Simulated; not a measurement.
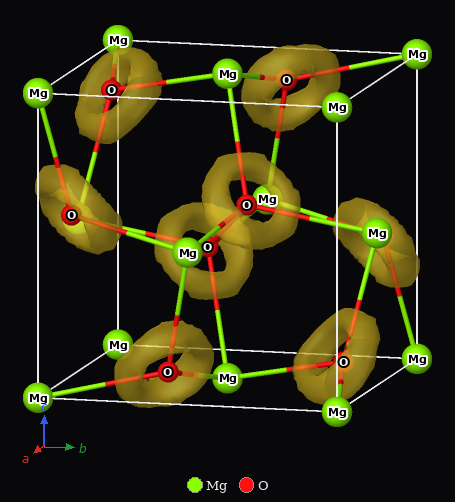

The picture shows: MgO2. Isosurface of the ELF at 0.85 (yellow), seen slightly off an axis. Only the valence region is drawn (cores and ρ < 0.01 e/Å³ removed). Sticks mark near contacts.

Space group Pa-3; a cell that goes back to a database of computed crystals (as listed there, or changed since), not necessarily the ambient phase.

All numbers below come from DFT PBEsol, scalar-relativistic, plane waves, PAW.

In a PAW calculation such maps are meaningful between the atoms, not at the nuclei.

```xyz
12
Lattice="4.8408 0.0000 0.0000 0.0000 4.8408 0.0000 0.0000 0.0000 4.8408" Properties=species:S:1:pos:R:3 pbc="T T T"
Mg    0.0000    2.4204    2.4204
Mg    2.4204    2.4204    0.0000
Mg    2.4204    0.0000    2.4204
Mg    0.0000    0.0000    0.0000
O     1.9926    0.4278    4.4130
O     0.4278    4.4130    1.9926
O     4.4130    1.9926    0.4278
O     2.8482    2.8482    2.8482
O     1.9926    1.9926    1.9926
O     0.4278    2.8482    4.4130
O     4.4130    0.4278    2.8482
O     2.8482    4.4130    0.4278
```

> Identify the bonds, lone pairs and shells in this picture.

At this value the surface marks out eight regions wrapped around O (the valence shell of each), counted in one cell of 12 atoms. Any copies at cell faces, edges or corners count once. Profiles from the grid: O–O (1.48 Å): the ELF peaks at about 0.70 between the atoms. Mg–O (2.08 Å): the ELF peaks at about 0.90 in the valence shell of O, 0.8 Å from its nucleus, and is about 0.40 at the midpoint; a closed-shell, largely ionic contact.

The PBEsol cell relaxation behind this (12 atoms in its input) needed 5.1 s of wall time on 4 threads of Intel Xeon Platinum 8259CL (Skylake/Cascade Lake). Launch command: `dft run input.yaml --threads 4 --pin off --max-ram 10240MiB --backend cpu --events-out ev --progress --plain --runs-dir out`. The host was shared, so the time is rough. The program was a development build.
